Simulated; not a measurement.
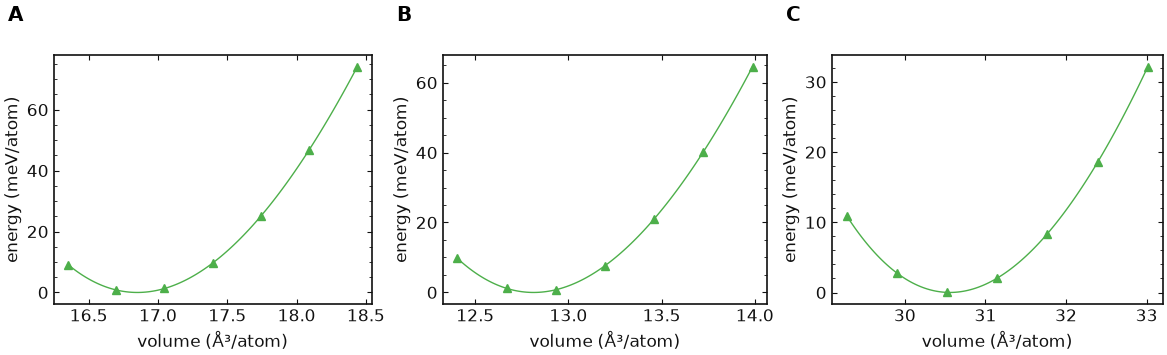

Each panel shows the energy against volume for one of these solids: AlRh, Pm-3m (No. 221); NbAs, I4_1md (No. 109); Te, R-3m (No. 166).

How it was computed, with an electronic-structure code: plane-wave DFT, no spin polarisation; energies at scaled volumes of the given cell, shape and fractions fixed, counted from the fit's minimum, third-order Birch-Murnaghan fit. Level: LDA.

> Which panel belongs to which solid?

A is NbAs (energy from 0.82 meV/atom to 74.12 meV/atom, V0 16.85 Å³/atom, B0 187 GPa); B is AlRh (energy from 0.76 meV/atom to 64.55 meV/atom, V0 12.81 Å³/atom, B0 226 GPa); C is Te (energy from 0.01 meV/atom to 32.18 meV/atom, V0 30.56 Å³/atom, B0 60.2 GPa).

For NbAs, limits of the calculation: shape and atomic fractions are frozen while scaling, which makes layered, chain and framework solids too stiff.

For Te, limits of the calculation: shape and atomic fractions are frozen while scaling, which makes layered, chain and framework solids too stiff.

Time and hardware: 3 timed runs behind this (LDA equation of state) took 9.2 s to 3 min of wall time each, on 1 to 2 threads of various Arm Neoverse and Intel Xeon processors. The hosts were shared, and the program was a development build.
